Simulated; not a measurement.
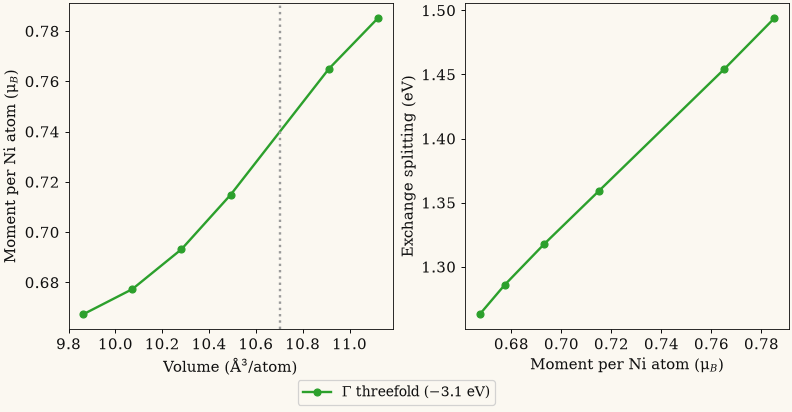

Left: net moment of the cell per Ni atom against volume. Right: exchange splitting (minority less majority energy of one level, in eV) against that moment. Levels are named by k point, degeneracy and the majority energy from the Fermi level at the middle volume. One run is left out (dotted line).

System: fcc Ni, space group Fm-3m, 1 atom in the primitive cell. The ferromagnetic cell is scaled at fixed shape and fractional positions; at the middle volume, cubic a = 3.475 Å. Method: r2SCAN, all-electron LAPW, collinear spin, ferromagnetic start, no spin-orbit coupling, 13×13×13 k mesh, Fermi-Dirac smearing of 0.05 eV.

| volume (Å³/atom) | moment (μB per Ni) | Γ threefold (−3.1 eV) |
| --- | --- | --- |
| 9.86 | 0.67 | 1.26 |
| 10.07 | 0.68 | 1.29 |
| 10.28 | 0.69 | 1.32 |
| 10.49 | 0.71 | 1.36 |
| 10.91 | 0.76 | 1.45 |
| 11.12 | 0.79 | 1.49 |

Q: Estimate the moment and the splittings at 10.70 Å³/atom.

A: A straight line through the other moments gives 0.74 μB, and straight lines of splitting against moment then give 1.41 eV. The run gives 0.74 μB and 1.41 eV.

The moment grows from 0.67 to 0.79 μB as the cell expands, and the splitting follows: 1.26 to 1.49 eV for Γ threefold (−3.1 eV). Splitting over moment is 1.90 eV per μB, nearly constant, as the Stoner picture Δ = I·m has it.

Time and hardware: 7 timed runs behind this (r2SCAN single point) took 15 to 17 s of wall time each (median 16 s), on 2 threads of Intel Xeon Platinum 8488C (Sapphire Rapids). Launch command: `dft run input.yaml --threads 2 --pin off --max-ram 6144MiB --backend cpu --events-out ev --progress --plain --runs-dir out`. The hosts were shared, so the times are rough. The program was a development build.
